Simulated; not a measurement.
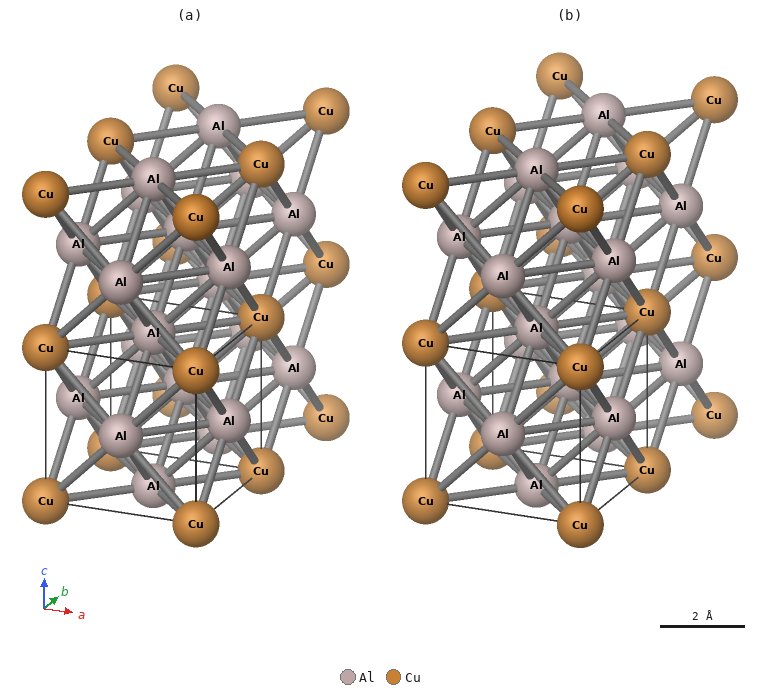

Left: a symmetric starting cell of Al3Cu. Right: the same structure after one change, at the same scale. The picture is a ball-and-stick view of the cell of the calculation, repeated 1 × 2 × 2 with one cell outlined, seen from a free direction.

Theory: DFT PBEsol, scalar-relativistic, plane waves, PAW. (plane-wave cutoff 420 eV; k-point mesh 12 × 12 × 12; occupations gaussian; smearing width 0.1 eV; no spin polarisation)

> Which change leads from the left to the right?

All lengths are scaled by +2.9 % (volume +9.0 %), the atoms keeping their fractional coordinates. No relaxation follows. The starting cell wasn't computed here and needn't be at equilibrium, so pressure and forces aren't due to the change alone.

> And its effect?

The pressure is −8.8 GPa (not all of it need come from the change, since the unchanged cell can be under pressure at this level too). All forces vanish by symmetry. Some distances before and after: Al–Cu 2.775 → 2.856 Å, Al–Al 2.775 → 2.856 Å. The space group stays Pm-3m (No. 221).

Cost: the PBEsol single point behind this (4 atoms in its input) took 2.5 s on one thread (processor not recorded). Launch command: `dft run input.yaml --threads 1 --pin off --max-ram 1331MiB --backend cpu --events-out ev --progress --plain --runs-dir out`. The program was a development build.
